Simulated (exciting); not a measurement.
## SnAs: 7 runs along one coordinate

System: SnAs (2 atoms in the cell).
Method: Kohn-Sham DFT of a periodic cell, PBE, all-electron LAPW+lo, shipped species files, no spin polarisation (exciting sodium).

The 7 runs differ only in the geometry, by an even scaling of the cell at fixed fractional positions. The structure derives from an entry of the Crystallography Open Database.

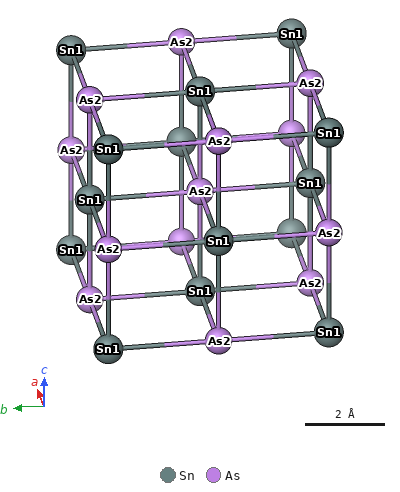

Figure 1. The structure of run 4 (ball-and-stick view of the cell 4 times as large as that of the calculation, set on its symmetry axes, seen at an oblique angle; atoms are numbered from 1 in the order of the input).

**Input of run 4**
```
<input>
  <title>SnAs</title>
  <structure speciespath="./" tshift="false">
    <crystal scale="1">
      <basevect>0.000000000000 5.367767057000 5.367767057000</basevect>
      <basevect>5.367767057000 0.000000000000 5.367767057000</basevect>
      <basevect>5.367767057000 5.367767057000 0.000000000000</basevect>
    </crystal>
    <species speciesfile="Sn.xml" rmt="2.3">
      <atom coord="0.000000000000 0.000000000000 0.000000000000"/>
    </species>
    <species speciesfile="As.xml" rmt="2">
      <atom coord="0.500000000000 0.500000000000 0.500000000000"/>
    </species>
  </structure>
  <groundstate do="fromscratch" ngridk="8 8 8" rgkmax="9" gmaxvr="14" lmaxapw="10" lmaxmat="10" lmaxvr="8" xctype="GGA_PBE" stype="Fermi Dirac" swidth="0.00183747" nempty="10" ValenceRelativity="iora*" epsengy="1e-05" epspot="1e-05" maxscl="60" tforce="true" outputlevel="normal"/>
</input>
```

Command:
```bash
OMP_NUM_THREADS=1 exciting_smp
```

Lattice vectors (Å) and fractional positions of run 4:
```
   0.000000    2.840500    2.840500
   2.840500    0.000000    2.840500
   2.840500    2.840500    0.000000
Sn  0.000000  0.000000  0.000000
As  0.500000  0.500000  0.500000
```

Run 2 has the same physical settings and fractional positions; its lattice vectors (Å) are:
```
   0.000000    2.802110    2.802110
   2.802110    0.000000    2.802110
   2.802110    2.802110    0.000000
```

**Results, with one run withheld**

```csv
run,volume per atom (Å³),"free energy per atom, from the lowest run given (meV)"
1,21.543,87.11
2,22.002,?
3,22.460,37.57
4,22.918,22.03
5,23.377,10.54
6,23.835,3.20
7,24.294,0.00
```

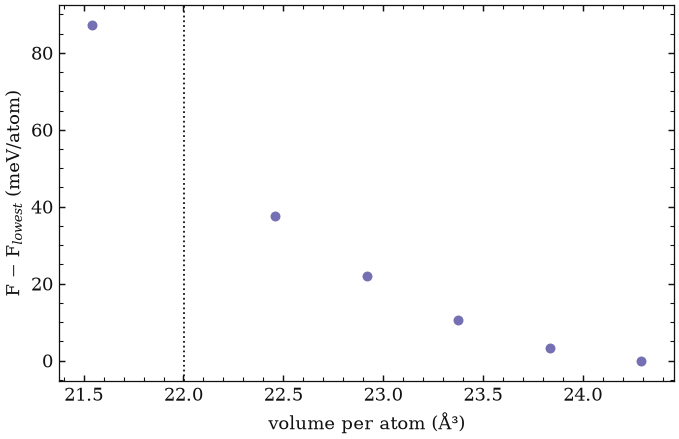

Figure 2. Free energy per atom of the runs given; the dotted line marks run 2.

Fit the runs given and predict run 2.

A cubic polynomial in V^(−2/3) (the Birch–Murnaghan form), fitted to the 6 runs given, misses them by at most 0.26 meV per atom. With x = V^(−2/3) − 0.12350 Å⁻², it reads F = 18.309 + 7490.3 x + 7.793e+05 x² + 7.7787e+06 x³ (meV per atom). At run 2 it gives 59.25 meV per atom, and the run itself gives 59.47. The fit has no minimum inside this range.

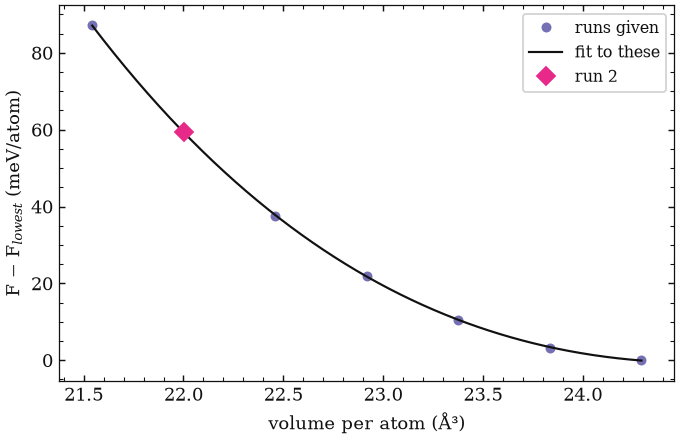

Figure 3. The fit and the withheld run.

**Some lines of the output (run 2)**
```
[...]
 DOS at Fermi energy (states/Ha/cell)       :        30.86470297
 Absolute change in total energy   (target) :  0.609537E-04  ( 0.100000E-04)
 Total energy                               :     -8440.18347291
 Fermi energy                               :         0.29736471
 DOS at Fermi energy (states/Ha/cell)       :        30.86470293
 Absolute change in total energy   (target) :  0.222734E-04  ( 0.100000E-04)
 Total energy                               :     -8440.18347558
 DOS at Fermi energy (states/Ha/cell)       :        30.86470692
 Absolute change in total energy   (target) :  0.267419E-05  ( 0.100000E-04)
 Total energy                               :     -8440.18347545
 DOS at Fermi energy (states/Ha/cell)       :        30.86470698
 Absolute change in total energy   (target) :  0.127562E-06  ( 0.100000E-04)
 Total energy                               :     -8440.18347572
 DOS at Fermi energy (states/Ha/cell)       :        30.86470729
```

Wall time of the runs with 2 atoms in the input: PBE single point, 2.7 min; PBE equation of state (6 runs), 2.4 to 3.3 min each. They ran on one thread of Arm Neoverse V1. Each time covers all that its run computed. The hosts were shared, so the times are rough.
